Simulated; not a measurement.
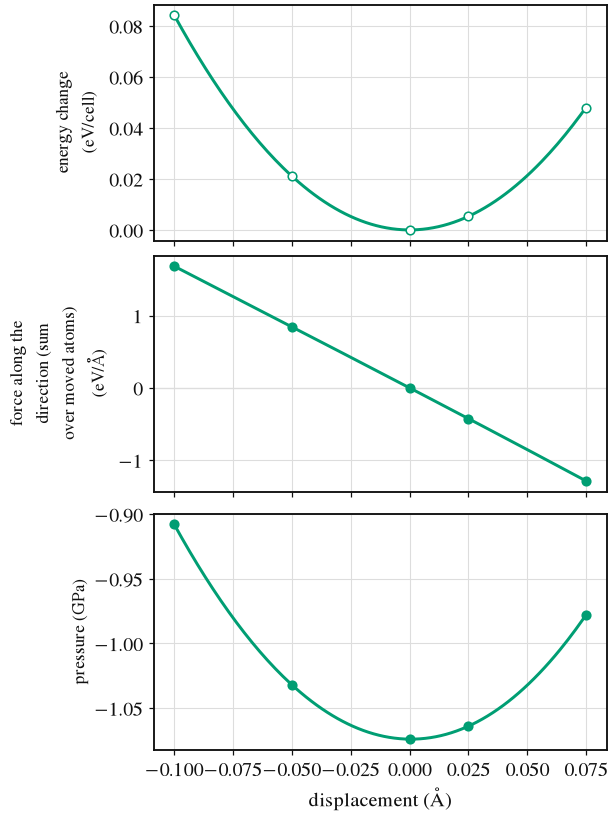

The plot gives the computed energy change, force along the direction (sum over moved atoms) and pressure against displacement for Te₂Mo, space group P-6m2 (No. 187).

Structure:
```yaml
crystal:
  lattice:
    - [3.56023, 0.00000, 0.00000]
    - [-1.78012, 3.08325, 0.00000]
    - [0.00000, 0.00000, 17.52406]
  atoms:
    - { symbol: Te, position: [0.33333, 0.66667, 0.89786] }
    - { symbol: Te, position: [0.33333, 0.66667, 0.10214] }
    - { symbol: Mo, position: [0.00000, 0.00000, 0.00000] }
```

How it was computed, with an electronic-structure code: all atoms of one element of a crystal moved along a line, all else fixed, by plane-wave density functional theory with PAW datasets, free energies less that of the undisturbed cell, pressure positive in compression; scalar-relativistic. Level: PBEsol, no spin polarisation.

- wave cutoff: 420 eV
- k mesh: 9×9×2
- occupations: Gaussian
- smearing width: 0.05 eV
- k shift: (0, 0, 0) (mesh steps)
- start: as given
- moved element: Te
- direction: (0, −0.7541, 0.6567) (Cartesian unit vector)

### Does the undistorted structure sit at the bottom of the curve?

Yes: the energy rises on both sides of the starting structure, which is therefore a minimum along this path.

### What does the force along the direction (sum over moved atoms) do across the range?

It falls from 1.68 eV/Å at displacement −0.100 Å to −1.29 eV/Å at 0.075 Å, and changes sign near 0.000 Å.

Keep in mind: odd k mesh can miss points on the zone edge; reference crystal is not relaxed.

The computed values:

| displacement (Å) | energy change (eV/cell) | force along the direction (sum over moved atoms) (eV/Å) | pressure (GPa) |
| --- | --- | --- | --- |
| −0.100 | 0.0842 | 1.68 | −0.908 |
| −0.050 | 0.0211 | 0.84 | −1.032 |
| 0.000 | 0.0000 | 0.00 | −1.074 |
| 0.025 | 0.0053 | −0.42 | −1.064 |
| 0.075 | 0.0480 | −1.29 | −0.978 |

Timing: 5 of the runs behind this (PBEsol single point; inputs of 3 atoms) took 16 to 35 s of wall time each (median 34 s), on one thread (processor not recorded). The program was a development build.
